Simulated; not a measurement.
System: GaP, space group P6_3mc (No. 186).

Input of the run:
```
crystal:
  lattice:
    - [3.8417188846, 0.0, 0.0]
    - [-1.9208594423, 3.3270261483, 0.0]
    - [0.0, 0.0, 6.33293273]
  atoms:
    - { symbol: Ga, position: [0.3333333333, 0.6666666667, 5.449e-05] }
    - { symbol: Ga, position: [0.6666666667, 0.3333333333, 0.50005449] }
    - { symbol: P, position: [0.3333333333, 0.6666666667, 0.37394551] }
    - { symbol: P, position: [0.6666666667, 0.3333333333, 0.87394551] }
hamiltonian:
  xc: pbesol
  pseudopotentials: { kind: paw }
kpoints:
  mp_grid: { grid: [8, 8, 4] }
scf:
  occupations: { method: fixed }
output:
  eigenvalues: true
dielectric:
  method: response
```

Launched with:
```bash
dft run input.yaml --threads 2 --pin off --max-ram 5632MiB --backend cpu --events-out ev --progress --plain --runs-dir out
```

Computed with an electronic-structure code: Born effective charges by linear response at the zone centre, in units of the proton charge, Cartesian axes of the given cell; plane-wave DFT, no spin polarisation. Level: PBEsol.

k mesh 8×8×4; occupations fixed; potentials built-in PAW; wave cutoff 420 eV; density cutoff 1680 eV; program settings xc grid level 2, xc grid task field_response.

Predict the mean Born effective charge of each atom. The cases: Ga 1; Ga 2; P 1; P 2.

All are equal in size, 2.06 e, and the charges add up to 0.00 e. Ga 1, Ga 2, P 1 and P 2 are equally anisotropic; for Ga 1: its diagonal components run from 2.00 to 2.18 e. The Born charge xx, in e, is 2.005 for Ga 1, 2.005 for Ga 2, −2.005 for P 1 and −2.005 for P 2. The Born charge zz, in e, is 2.177 for Ga 1, 2.177 for Ga 2, −2.177 for P 1 and −2.177 for P 2.

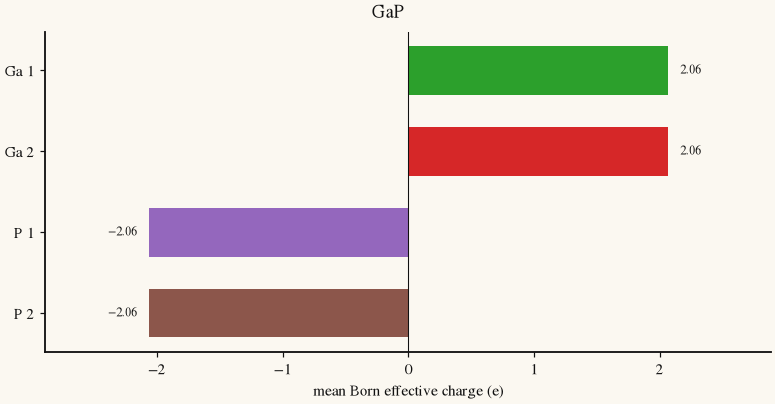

The run behind this (4 atoms in its input) took 2.4 min (wall time) on 2 threads of Intel Xeon at 2.7 GHz, with a peak memory of 1.6 GiB. The host was shared, so the time is rough. The program was a development build.
